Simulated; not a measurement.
**What a change does: single-point calculation on SnO2**

System: SnO2 (I4₁/amd, 6 atoms in the cell).
Method of run 1: DFT PBEsol, scalar-relativistic, plane waves, PAW, PAW set soft_1, no spin polarisation.

The structure derives from a Materials Project entry. Text and figures count atoms from 1; the logs count them from 0 in places.

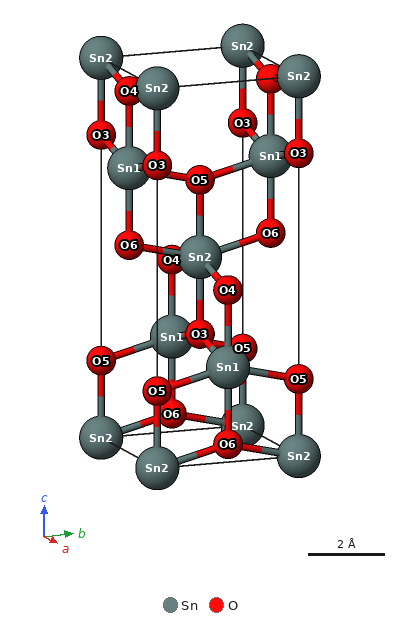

Fig. 1: The structure as given in the input (ball-and-stick view of the cell 2 times as large as that of the calculation, set on its symmetry axes, seen slightly off an axis; atoms are numbered from 1 in the order of the input). An atom can appear more than once, as a periodic image. Near neighbours in the periodic cell (some may lie outside the picture): Sn has 6 O at 2.06 to 2.08 Å; O has 3 Sn at 2.06 to 2.08 Å.

## Input file, run 1
```yaml
crystal:
  lattice:
    - [-2.0051882607, 2.0051882607, 5.1245971788]
    - [2.0051882607, -2.0051882607, 5.1245971788]
    - [2.0051882607, 2.0051882607, -5.1245971788]
  atoms:
    - { symbol: Sn, position: [0.75, 0.25, 0.5] }
    - { symbol: Sn, position: [0.0, 0.0, 0.0] }
    - { symbol: O, position: [0.7971321225, 0.7971321225, 0.0] }
    - { symbol: O, position: [0.9528678775, 0.4528678775, 0.5] }
    - { symbol: O, position: [0.2028678775, 0.2028678775, 0.0] }
    - { symbol: O, position: [0.5471321225, 0.0471321225, 0.5] }
basis:
  ecutwfc: 520.0
kpoints:
  mp_grid: { grid: [10, 10, 10] }
hamiltonian:
  xc: pbesol
  pseudopotentials: { kind: paw, paw: { folder: soft_1 } }
scf:
  occupations: { method: gaussian, width: 0.05 }
output:
  forces: true
  stress: true
  eigenvalues: true
```

Command:
```bash
dft run input.yaml --threads 2 --pin off --max-ram 4096MiB --backend cpu --events-out ev --progress --plain --runs-dir out
```

Hardware: 2 threads of Arm Neoverse N1, 98 GiB of memory available, shared host.

## Output, shortened to warnings, some set-up lines, iterations and results (run 1)
```
Warning: [file] the record states the generating functional pbe (its physics header spells it `PBE`), which answers neither for hamiltonian.xc's functional nor for the pbesol family's — results may be inconsistent (PPs are generated against a specific XC)
Warning: [file] the record states the generating functional pbe (its physics header spells it `PBE`), which answers neither for hamiltonian.xc's functional nor for the pbesol family's — results may be inconsistent (PPs are generated against a specific XC)
Basis set: ecut = 520 eV, 2243 PW (Γ), FFT grids on a1+a3, a2+a3, a3, exchange–correlation on 60×60×90 points (8 copies of the dense FFT grid, shifted against one another)
Symmetry: 16 space group operations
k-points: 102 of 1000
Initial density: superposition of atomic densities (chi_scale 0.1, normalization cell, long waves kept (reshape's long-wave potential 0.01 eV rms))
[...]
SCF iter   1: F=—  HF=-14143.443454 eV  |F-HF|=—  |Δ(HF+E_count)|=         —  Δρ=6.54e-2  dr2=2.80e0  ethr=3.10e-3  ⟨swp⟩=6.2  Hψ=15480  notcnv=0  defer=3
SCF iter   2: F=—  HF=-14142.877030 eV  |F-HF|=—  |Δ(HF+E_count)|=   5.66e-1  Δρ=3.27e-2  dr2=4.93e-1  ethr=3.10e-3  ⟨swp⟩=3.0  Hψ=7155  notcnv=0  defer=192
SCF iter   3: F=—  HF=-14142.809882 eV  |F-HF|=—  |Δ(HF+E_count)|=   6.71e-2  Δρ=1.02e-2  dr2=9.55e-2  ethr=9.47e-4  ⟨swp⟩=3.0  Hψ=6021  notcnv=0  defer=90
SCF iter   4: F=—  HF=-14142.801834 eV  |F-HF|=—  |Δ(HF+E_count)|=   8.05e-3  Δρ=2.18e-3  dr2=4.23e-3  ethr=1.84e-4  ⟨swp⟩=2.0  Hψ=4490  notcnv=0  defer=90
SCF iter   5: F=—  HF=-14142.805594 eV  |F-HF|=—  |Δ(HF+E_count)|=   3.76e-3  Δρ=7.97e-4  dr2=5.72e-4  ethr=8.13e-6  ⟨swp⟩=2.0  Hψ=4656  notcnv=0  defer=90
SCF iter   6: F=—  HF=-14142.806486 eV  |F-HF|=—  |Δ(HF+E_count)|=   8.92e-4  Δρ=1.60e-4  dr2=1.66e-5  ethr=1.10e-6  ⟨swp⟩=2.0  Hψ=4896  notcnv=0  defer=90
SCF iter   7: F=—  HF=-14142.806513 eV  |F-HF|=—  |Δ(HF+E_count)|=   2.64e-5  Δρ=2.29e-5  dr2=3.72e-7  ethr=3.19e-8  ⟨swp⟩=2.0  Hψ=4794  notcnv=0  defer=90
SCF iter   8: F=-14142.806514 eV  HF=-14142.806513 eV  |F-HF|=1.87e-8  |Δ(HF+E_count)|=   9.02e-7  Δρ=4.14e-6  dr2=1.31e-8  ethr=1.92e-10  ⟨swp⟩=11.5  Hψ=16249  notcnv=0
SCF 1 converged in 8 iterations: F = -14142.806514 eV  dr2 = 1.31e-8
SCF converged after 8 iterations
Free energy (F): -14142.806514 eV
Harris-Foulkes:  -14142.806513 eV  (|F-HF|=1.87e-8)
Internal energy: -14142.806514 eV  (E = F + TS)
E sigma→0 (E₀):  -14142.806514 eV
Fermi energy:    7.601298 eV
--- Per-component energies (eV) ---
  E_band       = -227.692097
  E_kinetic    = 1014.226190
  E_local      = -3882.471641  (includes V_loc(G=0)·N_el)
  E_nonlocal   = 506.356245
  E_hartree    = 1744.131104
  E_xc         = -529.605460
  E_vxc        = -521.103019  (∫ρ·V_xc dr)
  E_paw        = -9229.271202  (= ΣΔE_a)
  E_vpaw       = -832.964225  (= ΣTr[D̂ρ^β])
  E_aug_tail   = 0.001041  (compensation charges beyond the density's cutoff)
  E_ewald      = -3766.883621
  E_core_change = 0.710831  (= ΣΔE_core)
  E_smearing   = -0.000000  (= −TS)
  E_closure    = 0.000000  (closes the sum)
  Σ components = -14142.806514   (vs F -14142.806514, Δ=0.00e0)
--- Forces (eV/Å), atoms counted from 1 ---
  atom   1  Sn     0.00000000    -0.00000000    -0.00000000
  atom   2  Sn    -0.00000000     0.00000000     0.00000000
  atom   3  O     -0.00000000     0.00000000    -0.00183951
  atom   4  O      0.00000000     0.00000000     0.00183951
  atom   5  O     -0.00000000    -0.00000000     0.00183951
  atom   6  O      0.00000000     0.00000000    -0.00183951
  max |Σ_I F_I| component: 1.30e-18 eV/Å
--- Stress (GPa, compression-positive) ---
        0.027415      -0.000000       0.000000
       -0.000000       0.027415      -0.000000
        0.000000      -0.000000      -0.026292
  P = ⅓ Tr σ = 0.0095 GPa (0.095 kbar)
```

For run 2 the input was changed thus:
```diff
-    - [-2.0051882607, 2.0051882607, 5.1245971788]
-    - [2.0051882607, -2.0051882607, 5.1245971788]
-    - [2.0051882607, 2.0051882607, -5.1245971788]
+    - [-2.0054999738, 2.0054999738, 5.122744688]
+    - [2.0054999738, -2.0054999738, 5.122744688]
+    - [2.0054999738, 2.0054999738, -5.122744688]
-    - { symbol: O, position: [0.7971321225, 0.7971321225, 0.0] }
-    - { symbol: O, position: [0.9528678775, 0.4528678775, 0.5] }
-    - { symbol: O, position: [0.2028678775, 0.2028678775, 0.0] }
-    - { symbol: O, position: [0.5471321225, 0.0471321225, 0.5] }
+    - { symbol: O, position: [0.7970812214, 0.7970812214, 0.0] }
+    - { symbol: O, position: [0.9529187786, 0.4529187786, 0.5] }
+    - { symbol: O, position: [0.2029187786, 0.2029187786, 0.0] }
+    - { symbol: O, position: [0.5470812214, 0.0470812214, 0.5] }
-  ecutwfc: 520.0
+  ecutwfc: 420
+  write_density: true
+  write_potential: true
+  elf: true
+  volumetric_format: npy
```

What does this change do to the results?

With the same functional and potentials, run 2 lies 2.3 meV per atom higher (other lines of the input change too). The number of SCF iterations is the same. The plane waves at Γ go from 2243 to 1621.

## Output, shortened to warnings, some set-up lines, iterations and results (run 2)
```
Warning: [file] the record states the generating functional pbe (its physics header spells it `PBE`), which answers neither for hamiltonian.xc's functional nor for the pbesol family's — results may be inconsistent (PPs are generated against a specific XC)
Warning: [file] the record states the generating functional pbe (its physics header spells it `PBE`), which answers neither for hamiltonian.xc's functional nor for the pbesol family's — results may be inconsistent (PPs are generated against a specific XC)
Basis set: ecut = 420 eV, 1621 PW (Γ), exchange–correlation on 80×80×80 points (8 copies of the dense FFT grid, shifted against one another)
Symmetry: 16 space group operations
k-points: 102 of 1000
Initial density: superposition of atomic densities (chi_scale 0.1, normalization cell, long waves kept (reshape's long-wave potential 0.01 eV rms))
[...]
SCF iter   1: F=—  HF=-14143.432371 eV  |F-HF|=—  |Δ(HF+E_count)|=         —  Δρ=6.54e-2  dr2=2.79e0  ethr=3.10e-3  ⟨swp⟩=6.1  Hψ=15117  notcnv=0  defer=9
SCF iter   2: F=—  HF=-14142.865218 eV  |F-HF|=—  |Δ(HF+E_count)|=   5.67e-1  Δρ=3.27e-2  dr2=4.94e-1  ethr=3.10e-3  ⟨swp⟩=3.0  Hψ=7154  notcnv=0  defer=192
SCF iter   3: F=—  HF=-14142.796606 eV  |F-HF|=—  |Δ(HF+E_count)|=   6.86e-2  Δρ=1.02e-2  dr2=9.51e-2  ethr=9.49e-4  ⟨swp⟩=3.0  Hψ=5972  notcnv=0  defer=192
SCF iter   4: F=—  HF=-14142.788343 eV  |F-HF|=—  |Δ(HF+E_count)|=   8.26e-3  Δρ=2.17e-3  dr2=4.21e-3  ethr=1.83e-4  ⟨swp⟩=2.0  Hψ=4500  notcnv=0  defer=192
SCF iter   5: F=—  HF=-14142.792085 eV  |F-HF|=—  |Δ(HF+E_count)|=   3.74e-3  Δρ=7.92e-4  dr2=5.66e-4  ethr=8.10e-6  ⟨swp⟩=2.0  Hψ=4653  notcnv=0  defer=192
SCF iter   6: F=—  HF=-14142.792975 eV  |F-HF|=—  |Δ(HF+E_count)|=   8.90e-4  Δρ=1.54e-4  dr2=1.56e-5  ethr=1.09e-6  ⟨swp⟩=2.0  Hψ=4892  notcnv=0  defer=192
SCF iter   7: F=—  HF=-14142.792985 eV  |F-HF|=—  |Δ(HF+E_count)|=   1.04e-5  Δρ=2.26e-5  dr2=3.67e-7  ethr=3.00e-8  ⟨swp⟩=2.0  Hψ=4896  notcnv=0  defer=192
SCF iter   8: F=-14142.792986 eV  HF=-14142.792986 eV  |F-HF|=2.01e-8  |Δ(HF+E_count)|=   8.91e-7  Δρ=3.81e-6  dr2=1.11e-8  ethr=1.92e-10  ⟨swp⟩=16.5  Hψ=28996  notcnv=0
SCF 1 converged in 8 iterations: F = -14142.792986 eV  dr2 = 1.11e-8
SCF converged after 8 iterations
Free energy (F): -14142.792986 eV
Harris-Foulkes:  -14142.792986 eV  (|F-HF|=2.01e-8)
Internal energy: -14142.792986 eV  (E = F + TS)
E sigma→0 (E₀):  -14142.792986 eV
Fermi energy:    7.602179 eV
--- Per-component energies (eV) ---
  E_band       = -227.679873
  E_kinetic    = 1014.683596
  E_local      = -3882.329541  (includes V_loc(G=0)·N_el)
  E_nonlocal   = 505.937310
  E_hartree    = 1744.043274
  E_xc         = -529.723844
  E_vxc        = -521.259932  (∫ρ·V_xc dr)
  E_paw        = -9229.141763  (= ΣΔE_a)
  E_vpaw       = -832.802670  (= ΣTr[D̂ρ^β])
  E_aug_tail   = 0.003857  (compensation charges beyond the density's cutoff)
  E_ewald      = -3766.976707
  E_core_change = 0.710831  (= ΣΔE_core)
  E_smearing   = -0.000000  (= −TS)
  E_closure    = 0.000000  (closes the sum)
  Σ components = -14142.792986   (vs F -14142.792986, Δ=0.00e0)
--- Forces (eV/Å), atoms counted from 1 ---
  atom   1  Sn    -0.00000000     0.00000000     0.00000000
  atom   2  Sn    -0.00000000     0.00000000     0.00000000
  atom   3  O      0.00000000    -0.00000000    -0.00012053
  atom   4  O      0.00000000     0.00000000     0.00012053
  atom   5  O      0.00000000    -0.00000000     0.00012053
  atom   6  O     -0.00000000    -0.00000000    -0.00012053
  max |Σ_I F_I| component: 2.39e-18 eV/Å
--- Stress (GPa, compression-positive) ---
        0.004401       0.000000       0.000000
        0.000000       0.004401       0.000000
        0.000000      -0.000000      -0.004636
  P = ⅓ Tr σ = 0.0014 GPa (0.014 kbar)
```

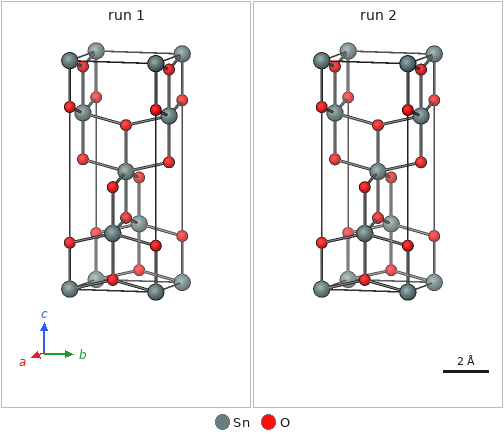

Fig. 2: The two input geometries at one scale (ball-and-stick view of the cell 2 times as large as that of the calculation, set on its symmetry axes, seen slightly off an axis). No atom moves by more than 0.005 Å relative to the cell. The drawn cell changes at constant volume: a = b 4.010 → 4.011 Å (0.0 %), c 10.249 → 10.245 Å (0.0 %).

## The two runs side by side

```tsv
quantity	run 1	run 2
outcome	converged	converged
free energy per atom (eV)	−2357.1344	−2357.1322
gap on the mesh (eV)	1.55	1.55
pressure (GPa)	0.01	0.00
largest force (eV/Å)	0.002	0.000
SCF iterations	8	8
irreducible k-points	102	102
plane waves at Γ	2243	1621
wall time (shared host)	19 s	23 s
```

For both runs: Warnings: the PAW datasets were made with another functional.
